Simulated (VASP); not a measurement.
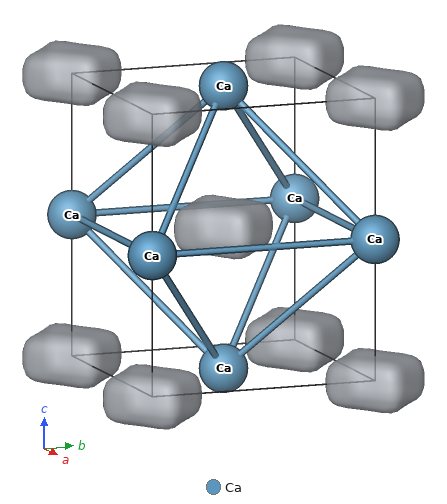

Ca. Isosurface of the electron localisation function at 0.65 (grey), seen slightly off an axis. Only the valence region is drawn (cores and ρ < 0.01 e/Å³ removed). Sticks mark near contacts.

Space group Immm; a structure from a database of computed crystals, not necessarily the ambient phase; changed on purpose from its base cell (strained and moved within the space group).

Method: VASP 6.6.1, Kohn-Sham DFT of a periodic cell, PBEsol, VASP PAW PBE potentials, recommended.

In a PAW calculation such maps are meaningful between the atoms, not at the nuclei.

Identify the bonds, lone pairs and shells in this picture.

The surface consists of two pockets between the atoms, centred on no nucleus (multi-centre or interstitial), counted in one cell of 2 atoms. Any copies at cell faces, edges or corners count once. There are no localised bonds or lone pairs at this value.

Values along some short contacts:
Ca–Ca (3.71 Å): the ELF is about 0.25 at the midpoint (no localised pair shows between them). Ca–Ca (3.87 Å): the ELF is about 0.35 at the midpoint; no localised pair shows between them.

The PBEsol single point behind this took 72 s (wall time) on one MPI rank of Intel Xeon 6975P-C (Granite Rapids). Command: `mpirun -np 1 vasp_std > vasp.out`. The host was shared with other jobs.
